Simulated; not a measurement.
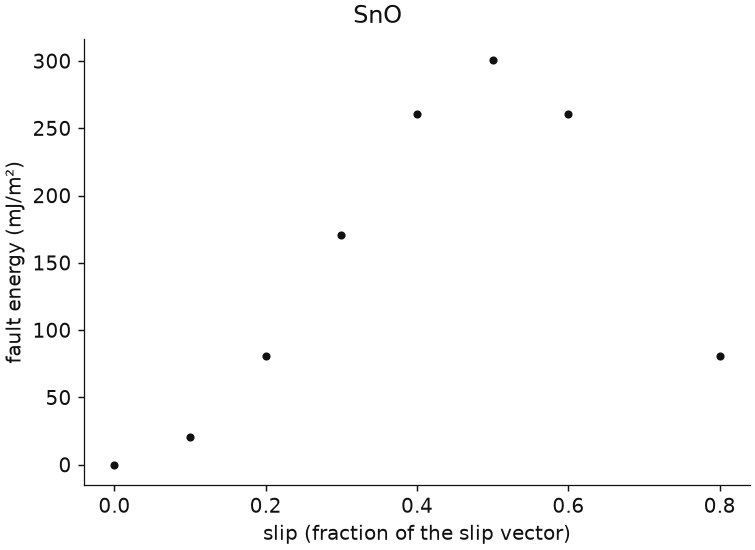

The plot gives the computed fault energy against slip for SnO, space group Pmn2_1 (No. 31).

The given structure:
```xyz
8
Lattice="0.0000 0.0000 -3.8942 -3.3156 0.0000 0.0000 0.0000 11.4100 0.0000" Properties=species:S:1:pos:R:3 pbc="T T T"
Sn    0.0000    9.8913   -1.8452
Sn    0.0000    4.1863   -1.8452
Sn   -1.6578    1.5187   -3.7922
Sn   -1.6578    7.2237   -3.7922
O     0.0000    2.1985   -1.0755
O     0.0000    7.9035   -1.0755
O    -1.6578    9.2115   -3.0225
O    -1.6578    3.5065   -3.0225
```

How it was computed, with an electronic-structure code: rigid slide of a crystal across a plane by tilting cell vector c, one fault a cell, unrelaxed, by plane-wave density functional theory with PAW datasets, free energies less that of the undisturbed cell; scalar-relativistic. Level: PBEsol, no spin polarisation.

wave cutoff 420 eV; k mesh 7×8×3; occupations Gaussian; smearing width 0.05 eV; k shift (0, 0, 0) (mesh steps); start relaxed; height of the cut 0 (fraction of cell vector c); slip vector (1, 0) (multiples of cell vectors a and b).

The points at slip 0.6 and 0.8 follow from computed ones by symmetry.

From this curve and the settings, what does the calculation give for the shear traction and gap on the k mesh at the same points?

The shear traction goes from 0.00 GPa at slip 0.0 to −2.01 GPa at 0.8, not monotonically, with a high of 2.48 GPa at 0.3. The gap on the k mesh stays open and runs from 1.240 eV at slip 0.0 to 1.158 eV at 0.8, with its least value, 0.867 eV, at 0.5.

```
slip (fraction of the slip vector)  shear traction (GPa)  gap on the k mesh (eV)
                               0.0                  0.00                   1.240
                               0.1                  1.06                   1.217
                               0.2                  2.01                   1.158
                               0.3                  2.48                   1.087
                               0.4                  1.90                   0.973
                               0.5                  0.00                   0.867
                               0.6                 -1.90                   0.973
                               0.8                 -2.01                   1.158
```

Caveats: odd k mesh can miss points on the zone edge.

Run times: 6 of the runs behind this (PBEsol single point; inputs of 8 atoms) took 27 to 40 s of wall time each (median 33 s), on 2 threads of Intel Xeon at 2.5 GHz (Skylake/Cascade Lake). Launch command: `dft run input.yaml --threads 2 --pin off --max-ram 5120MiB --backend cpu --events-out ev --progress --plain --runs-dir out`. The hosts were shared, so the times are rough. The program was a development build.
